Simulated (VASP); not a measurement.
H

```yaml
crystal:
  lattice:
    - [2.64964, 0.00000, 0.00000]
    - [0.00000, 2.64964, 0.00000]
    - [0.00000, 0.00000, 0.98049]
  atoms:
    - { symbol: H, position: [0.00000, 0.00000, 0.50000] }
```

Space group P4/mmm; a cell that goes back to a database of computed crystals (as listed there, or changed since), not necessarily the ambient phase.

Computed with VASP 6.6.1, Kohn-Sham DFT of a periodic cell, PBE, VASP PAW PBE potentials, materialsproject.

> What will maps of the valence pseudo-density and electron localisation function show?

H–H (0.98 Å): the density is about 0.92 e/Å³ at the midpoint; the ELF is about 0.95 at the midpoint.

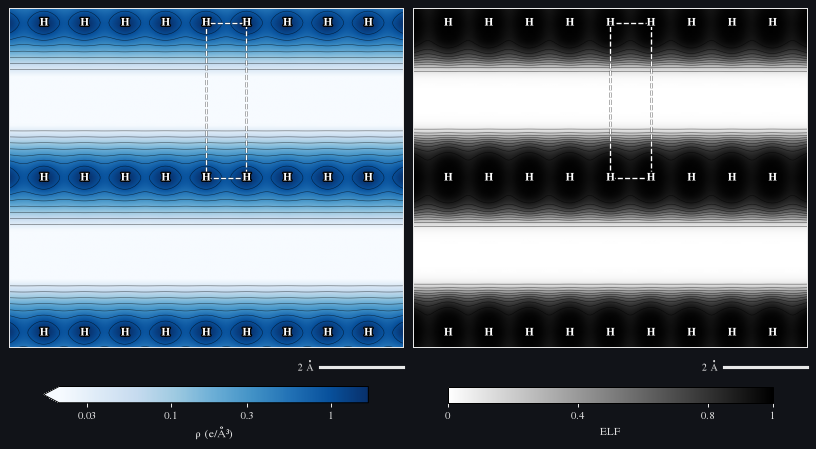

Computed valence pseudo-density and electron localisation function on the (110) plane of the conventional cell, in this order. 

The PBE single point behind this took 4 s of wall time on one MPI rank of Intel Xeon 6975P-C (Granite Rapids). The command was `mpirun -np 1 vasp_std > vasp.out`. The host was shared with other jobs.
